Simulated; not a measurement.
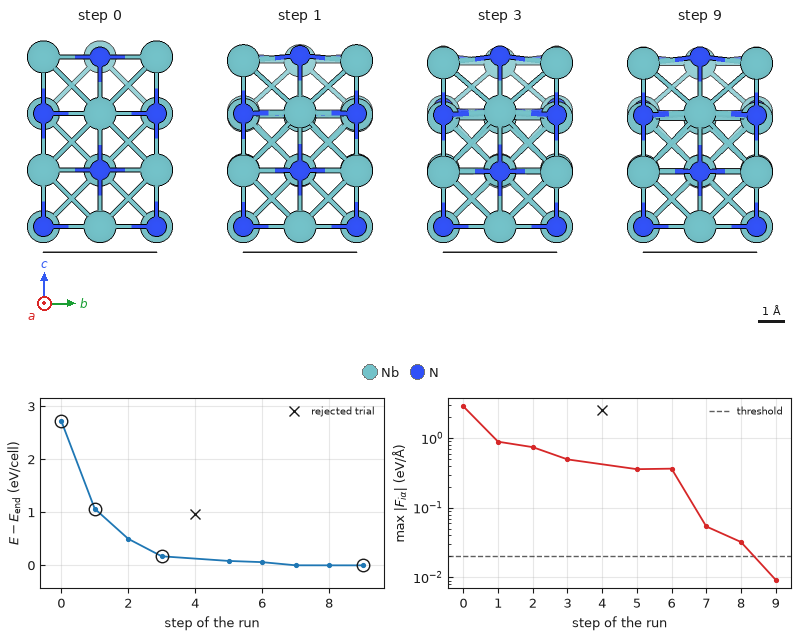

Frames of a constrained relaxation of a slab of composition NbN (cut from the Fm-3m phase), marked on the history of the run. A ball-and-stick model of the cell of the calculation, outlined in the plane, without the vacuum, seen along the a axis.

Case: stripe over 1 of 3 cells, two steps. 12 atoms are held fixed.

Level of theory: DFT PBE, scalar-relativistic, plane waves, PAW. Settings: plane-wave cutoff 420 eV; k-point mesh 3 × 8 × 1; occupations gaussian; smearing width 0.1 eV; no spin polarisation; dipole correction; atoms relaxed in a fixed cell; force threshold 0.02 eV/Å; at most 45 steps.

Question: Describe the path.

Answer: Over 8 accepted moves (9 points after the start) the energy falls by 2.727 eV per cell of the calculation. Largest force component left free by the constraints: 2.9 eV/Å at the start, 0.0092 eV/Å at the end. The line search rejected the trial step at point 4 of the run, counted from 0. The largest moves, 0.30 Å, are those of Nb atoms. By element the largest moves are Nb 0.30 Å, N 0.18 Å. The lattice vectors keep their values. Near-neighbour distances that change, for instance: Nb–Nb 3.127 → 3.481 Å, Nb–Nb 3.127 → 2.830 Å, N–Nb 2.211 → 2.465 Å, Nb–Nb 3.127 → 2.909 Å. Among the angles between lasting bonds that change: Nb–N–Nb 180.0° → 163.3°, Nb–N–Nb 180.0° → 163.8°, Nb–N–Nb 180.0° → 164.8°. Cost: 7.7 min on 4 threads of Intel(R) Xeon(R) 6975P-C (Granite Rapids) (shared host), peak memory 5 GiB. From step 0 to 1: Nb atoms move most (0.19 Å), energy −1.658 eV per cell of the calculation. From step 1 to 3: Nb atoms move most (0.20 Å), energy −0.898 eV per cell of the calculation. From step 3 to 9: N atoms move most (0.09 Å), energy −0.171 eV per cell of the calculation.
